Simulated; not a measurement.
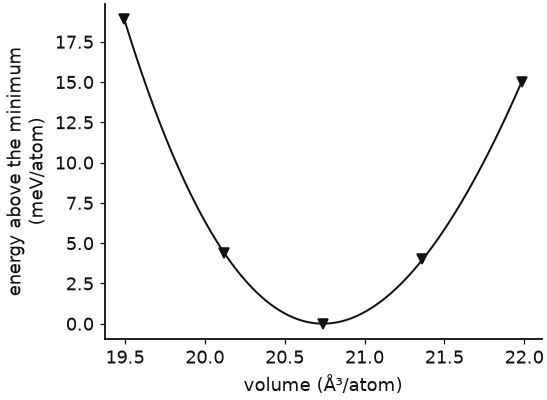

The picture above shows the energy above the minimum against volume for CdS, space group Fm-3m (No. 225).

Starting cell:
```yaml
crystal:
  lattice:
    - [0.00000, 2.74750, 2.74750]
    - [2.74750, 0.00000, 2.74750]
    - [2.74750, 2.74750, 0.00000]
  atoms:
    - { symbol: Cd, position: [0.00000, 0.00000, 0.00000] }
    - { symbol: S, position: [0.50000, 0.50000, 0.50000] }
```

Method: third-order Birch-Murnaghan fit to density functional energies at scaled volumes of the given relaxed cell, shape and atoms relaxed at each volume (as far as symmetry leaves them free); energies count from the fitted minimum; plane waves with PAW datasets, Γ-centred k mesh. Level: PBE, no spin polarisation.

- wave cutoff: 420 eV
- k mesh: 12×12×12
- occupations: Gaussian
- smearing width: 0.01 eV

This calculation gives: equilibrium volume 20.74 Å³/atom and bulk modulus 72.0 GPa.

Now S is replaced by Se on all its sites, which gives CdSe in the same structure. The second calculation uses smearing width 0.1 eV. How do these quantities change?

The equilibrium volume rises from 20.74 to 23.60 Å³/atom (+14 %) and the bulk modulus falls from 72.0 to 60.1 GPa (−17 %).

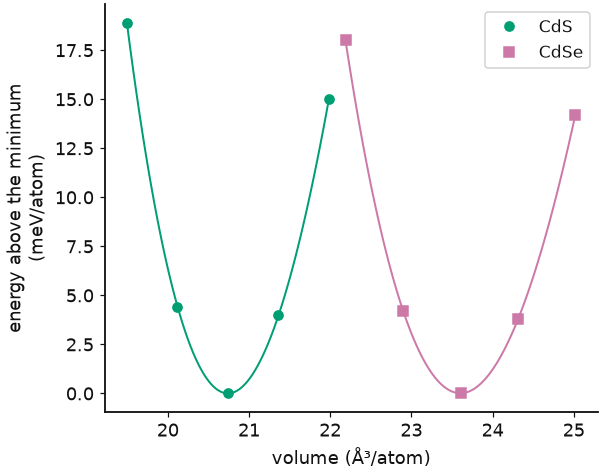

The two results together.

For CdS, limits of the calculation: a crossing between the sampled k points may be missed.

V0 and the bulk modulus come from third-order Birch–Murnaghan fits.

Wall times with 2 atoms in the input, where recorded: PBE single point (8 runs), 2 to 5.1 s each; PBE cell relaxation (2 runs), 8.6 to 15 s each. They ran on one thread of Arm Neoverse V1 or Arm Neoverse V2. Launch command: `dft run input.yaml --threads 1 --pin off --max-ram 2560MiB --backend cpu --events-out ev --progress --plain --runs-dir out`. This isn't a like-for-like benchmark. The hosts were shared, and the program was a development build.
